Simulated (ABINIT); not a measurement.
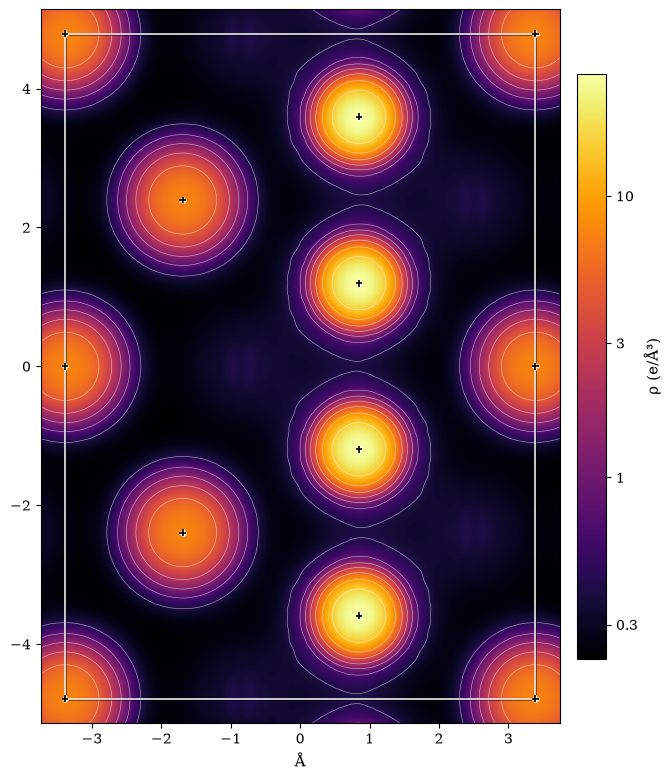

The valence electron density on a plane through atoms (crosses mark nuclei in the plane).

The calculation used Kohn-Sham DFT of a periodic cell, PBE, JTH PAW PBE v2.0 in ABINIT 10.8.3.

Candidates:
A. AlN, a = 4.07 Å, b = 4.07 Å, c = 4.07 Å, α = 90.00°, β = 90.00°, γ = 90.00°. Space group Fm-3m; a structure from a database of computed crystals, not necessarily the ambient phase.
B. Ga$_{2}$O$_{3}$, a = 12.21 Å, b = 3.04 Å, c = 5.80 Å, α = 90.00°, β = 103.83°, γ = 90.00°. Space group C2/m; computed pressure about 10 GPa in this cell.
C. NbCo$_{2}$, a = 6.77 Å, b = 6.77 Å, c = 6.77 Å, α = 90.00°, β = 90.00°, γ = 90.00°. Space group Fd-3m; computed pressure about −4 GPa in this cell; spin-polarised.

> Which candidate gave the map?

Candidate C: NbCo$_{2}$ on the (110) plane of the conventional cell, which holds Nb and Co. Co–Co (2.39 Å): ρ is about 0.4 e/Å³ halfway. Nb–Co (2.81 Å): ρ at the midpoint is about 0.27 e/Å³.

Wall times: PBE single point (2 runs, 2 to 6 atoms), 10 s to 4.5 min each on 1 to 4 threads or MPI ranks; PBE band structure (10 atoms), 10 min on one thread. They ran on Arm Neoverse V1 or Arm Neoverse V2. This isn't a like-for-like benchmark. The hosts were shared with other jobs, which can slow a run.
